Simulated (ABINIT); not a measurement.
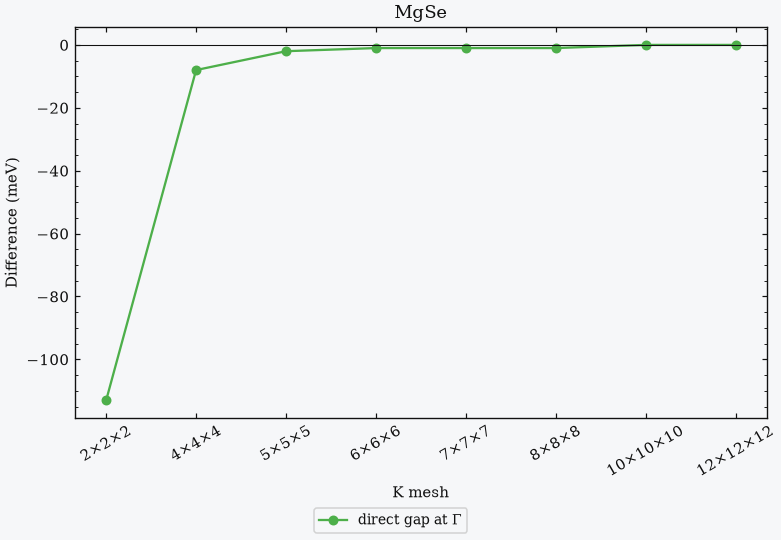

Gaps of zincblende MgSe, space group F-43m (No. 216), 2 atoms in the primitive cell (cubic a = 5.938 Å) as the k mesh is raised, all else fixed. The plot shows differences from the last run. Method: PBEsol, JTH PAW PBE v2.0, no spin polarisation, no spin-orbit coupling, 517 eV cutoff, Methfessel-Paxton smearing of 0.1 eV (ABINIT 10.8.3 (patched build)).

Q: Which k mesh is enough for 10 meV?

A: The direct gap at Γ starts −113 meV from the last run and stays within 10 meV of it from 4×4×4 on.

| k mesh | direct gap at Γ (eV) |
| --- | --- |
| 2×2×2 | 2.413 |
| 4×4×4 | 2.518 |
| 5×5×5 | 2.524 |
| 6×6×6 | 2.525 |
| 7×7×7 | 2.525 |
| 8×8×8 | 2.525 |
| 10×10×10 | 2.526 |
| 12×12×12 | 2.526 |

The PAW data sets were made with another functional. Spin-orbit coupling is left out, which matters for Se. LDA, GGA and most meta-GGA functionals understate gaps. The usual form of MgSe is rocksalt.

Time and hardware: 8 timed runs behind this (PBEsol single point; inputs of 2 atoms) took 7.1 to 37 s of wall time each (median 15 s), on one thread of Arm Neoverse V2. Launch command: `abinit run.abi > log 2>&1`. The hosts were shared, so the times are rough.
